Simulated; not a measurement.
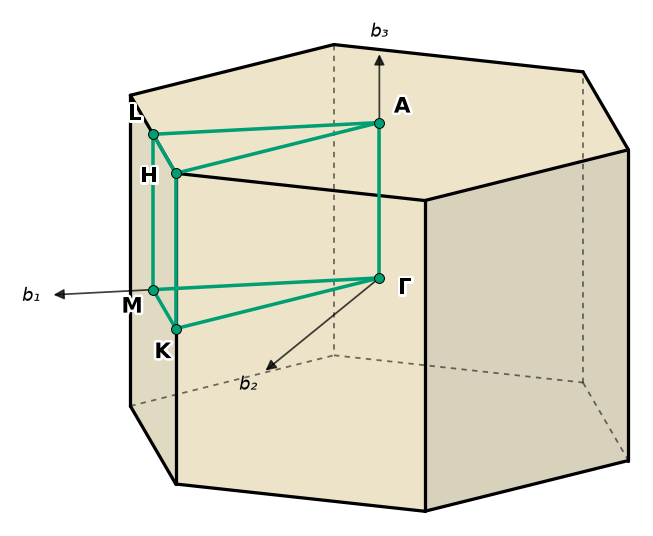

The figure shows the first Brillouin zone with its special points and a band path. Crystal: Al3Ni2, coordinates from a relaxation in a fixed cell with DFT PBE, scalar-relativistic, plane waves, PAW. All values are computed from the atomic coordinates in the standard setting (tolerance 0.002 Å).

Labels and path follow the convention of Hinuma et al. (2017), as computed by seekpath; the arrows show the directions of the reciprocal primitive vectors b₁, b₂, b₃.

Question: Which Bravais lattice has this zone?

Answer: A primitive hexagonal lattice (hP; extended symbol hP2). The zone is a hexagonal prism in its combinatorial type: 8 faces (6 with 4 edges, 2 with 6 edges), 18 edges, 12 vertices.

Question: Write the standard path through the labelled points.

Answer: Γ–M–K–Γ–A–L–H–A | L–M | H–K

Time and hardware: the PBE relaxation behind this (5 atoms in its input) needed 36 s on one thread of Arm Neoverse V1. The host was shared, so the time is rough. The program was a development build.
